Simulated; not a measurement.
Single-point calculation of MoS2 (part 3 of 3)

Continued. System: MoS2 (R-3m, 3 atoms in the cell). Method: DFT r2SCAN+U, scalar-relativistic, plane waves, PAW, Ueff = 4 eV on Mo atom 1 d, spin-polarised; cutoff 500 eV, 7×7×7 k-mesh, Gaussian smearing of 0.05 eV, collinear spins. The structure derives from an entry of the Crystallography Open Database. It belongs to a series of runs on one base structure; here: random orbitals: harmonics, high filling.

## Log, continued
```
  k-point 0 ↑: bands = ["-53.2495", "-26.7648", "-26.5819", "-26.5817", "-4.7189", "-2.9784", "3.6341", "5.8204", "5.8212", "7.9039", "7.9045", "9.2652", "9.3657", "10.9196", "10.9196", "14.5737", "14.5740", "17.5845"]
  k-point 1 ↑: bands = ["-53.2416", "-26.7494", "-26.6614", "-26.6002", "-4.3729", "-2.9400", "4.0488", "5.2675", "6.2286", "7.1336", "7.4168", "9.0610", "9.6510", "10.6809", "11.1451", "13.8623", "14.3753", "18.7887"]
  k-point 2 ↑: bands = ["-53.2257", "-26.8362", "-26.7135", "-26.6408", "-3.5414", "-2.7645", "4.0159", "5.2357", "5.9469", "6.5297", "7.4561", "8.2952", "8.7034", "10.9823", "11.2363", "14.2998", "14.3175", "18.3578"]
  k-point 99 ↓: bands = ["-51.8420", "-25.6017", "-24.8402", "-24.7771", "-4.1379", "-3.3536", "5.7345", "6.0333", "7.3046", "8.3565", "8.8694", "9.9591", "11.9352", "13.1297", "13.1361", "14.3988", "15.0906", "18.9496"]
Occupation matrices written to [file]
--- Löwdin populations: 3 sites ---
  site symbol       q [e]    m [muB]
     0     Mo     13.4632     1.8507
     1      S      6.1736    -0.0569
     2      S      6.1736    -0.0569
  spilling = 0.007290 (of n_electrons = 26.000000)
--- Occupation matrices: 1 shell (run DFT+U table (all-electron-ortho-atomic); ε = 2.00e-2, under-converged) ---
  Mo0 d_4D: site group D3d (-3m)
  Mo0 d_4D up     Tr n = 3.4039  λ = 0.490 0.527 0.527 0.930 0.930  [z2 1.00 A1g(1.00) | 2× yz 0.36 Eg(1.00) | 2× x2-y2 0.36 Eg(1.00)]
  Mo0 d_4D dn     Tr n = 1.5675  λ = 0.212 0.212 0.251 0.446 0.446  [2× x2-y2 0.38 Eg(1.00) | z2 1.00 A1g(1.00) | 2× yz 0.38 Eg(1.00)]
  specified occupation → Mo0 d_4D up: matrix, ‖Δ‖_F = 1.2264, Tr Δ = -1.4039, displaced = 1.2533, d_λ = 0.8592; orbital distance = 1.4143
  specified occupation → Mo0 d_4D dn: matrix, ‖Δ‖_F = 0.7001, Tr Δ = -1.4675, displaced = 0.7337, d_λ = 0.7001; orbital distance = 0.0000
  Tr n, λ and their labels are of the run-group-symmetrised matrices; stabiliser: 12 of 24 elements of G0×{1,Θ} (closed), max defect 7.8e-4 at τ = 4.3e-3
```

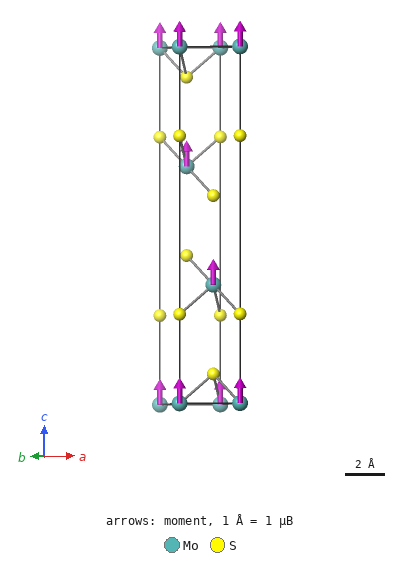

**Figure 1.** Magnetic moments of the sites as pink arrows (ball-and-stick view of the cell 3 times as large as that of the calculation, set on its symmetry axes, seen at an oblique angle); small moments hardly show. The run is collinear, so the axis drawn is arbitrary. Site moments: Mo1 (1.33 μB). They are counted near the atoms and needn't add up to the moment of the cell. Atoms are counted from 1 in the order of the input.

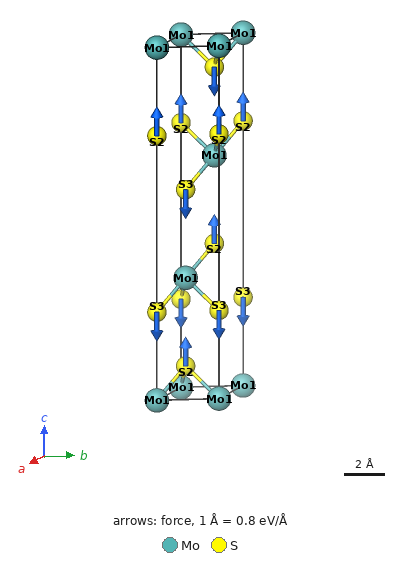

**Figure 2.** Forces on the atoms as blue arrows (ball-and-stick view of the cell 3 times as large as that of the calculation, set on its symmetry axes, seen slightly off an axis; atoms are numbered from 1 in the order of the input). The largest act on S2, S3 (1.23 eV/Å). The geometry is not a stationary point of this energy.

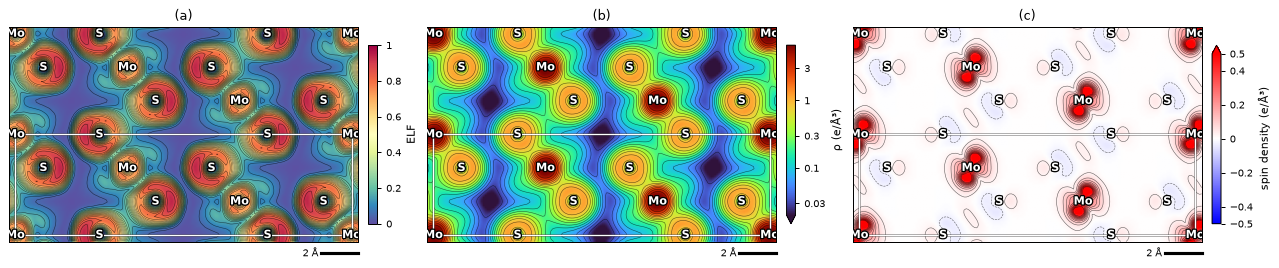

**Figure 3.** (a) ELF; (b) valence electron density; (c) spin density (up minus down) on the (110) plane of the conventional cell. The section cuts through Mo and S sites. Mo–S (2.39 Å): ρ at the midpoint is about 0.61 e/Å³; the ELF is about 0.40 at the midpoint. Away from the nuclei the density in this plane falls to 0.01 e/Å³ at its lowest. The strong features right at Mo lie inside the PAW spheres (semicore, d or f shells) and say nothing about bonding. The cell of the calculation (3 atoms) carries 1.7 μB net. The plotted fields are those of the smooth pseudo-waves, so they aren't physical inside the PAW spheres.

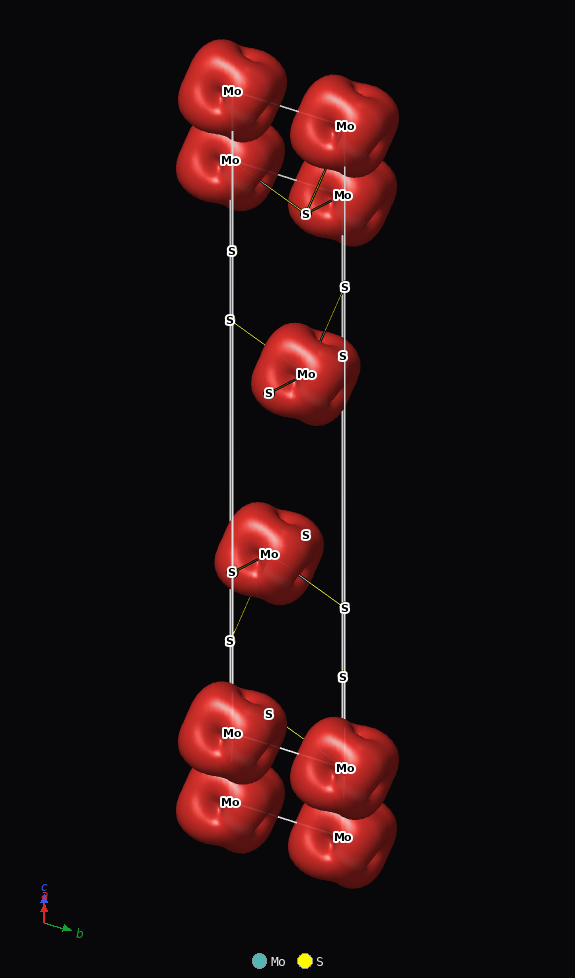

**Figure 4.** Isosurfaces of the spin density (up minus down) at +0.06 (red) and −0.06 e/Å³ (blue), seen at an oblique angle. Sticks mark near contacts. The outline is the cell set on symmetry axes. The cell of the calculation (3 atoms) carries 1.7 μB net. Only one sign reaches the isovalue.

The run was set up as follows.

## Input
```yaml
crystal:
  lattice:
    - [1.58550029, 0.91538902, 6.11499825]
    - [-1.58550029, 0.91538902, 6.11499825]
    - [0.0, -1.83077804, 6.11499825]
  atoms:
    - { symbol: Mo, position: [0.0, 0.0, 0.0], spin: 2.0 }
    - { symbol: S, position: [0.75, 0.75, 0.75] }
    - { symbol: S, position: [0.25, 0.25, 0.25] }
basis:
  ecutwfc: 500
  ecutrho_ratio: 4
kpoints:
  mp_grid: { grid: [7, 7, 7] }
hamiltonian:
  xc: r2scan
  hubbard:
    sites:
      - { site: 0, l: d, u_eff: 4.0, starting_ns: [{ spin: up, occupation_matrix: s0up }, { spin: down, occupation_matrix: s0down }] }
    occupation_matrices:
      s0up:
        matrix:
          - [0.02, 0.0, 0.0, 0.0, 0.0]
          - [0.0, 0.02, 0.0, 0.0, 0.0]
          - [0.0, 0.0, 0.97, 0.0, 0.0]
          - [0.0, 0.0, 0.0, 0.02, 0.0]
          - [0.0, 0.0, 0.0, 0.0, 0.97]
      s0down:
        matrix:
          - [0.02, 0.0, 0.0, 0.0, 0.0]
          - [0.0, 0.02, 0.0, 0.0, 0.0]
          - [0.0, 0.0, 0.02, 0.0, 0.0]
          - [0.0, 0.0, 0.0, 0.02, 0.0]
          - [0.0, 0.0, 0.0, 0.0, 0.02]
    ns_hold: { iters: 12 }
scf:
  occupations: { method: gaussian, width: 0.05 }
  lower_state_search: "off"
  max_iter: 150
output:
  forces: true
  stress: true
  eigenvalues: true
  populations: true
  hubbard: { sites: [{ site: 0, l: d }] }
  write_density: true
  write_potential: true
  elf: true
  volumetric_format: npy
magnetization:
  spin_polarized: true
```

Launch command:
```bash
dft run input.yaml --threads 4 --pin off --max-ram 6144MiB --backend cpu --events-out ev --progress --plain --runs-dir out
```

## Summary

```tsv
quantity	value
outcome	converged
space group (tolerance 0.01 Å)	R-3m (166)
electrons treated	26
free energy	−6776.4342 eV
Fermi energy	10.914 eV
gap on the k-point mesh	none (metallic)
net moment of the cell	1.75 μB
integrated absolute moment	2.04 μB
pressure	19.25 GPa
largest force (length of the vector)	1.234 eV/Å
hardware	4 threads of Arm Neoverse V1, 24 GiB of memory available, shared host
wall time	30 s (CPU time 1.9 min)
peak memory	0.71 GiB
```

## Notes

The program warns: the typed occupations were not kept; no lower state was ruled out; the occupation matrices lower the symmetry. The cell is under a pressure of 19.2 GPa at this level, so it is not at its volume of zero pressure.
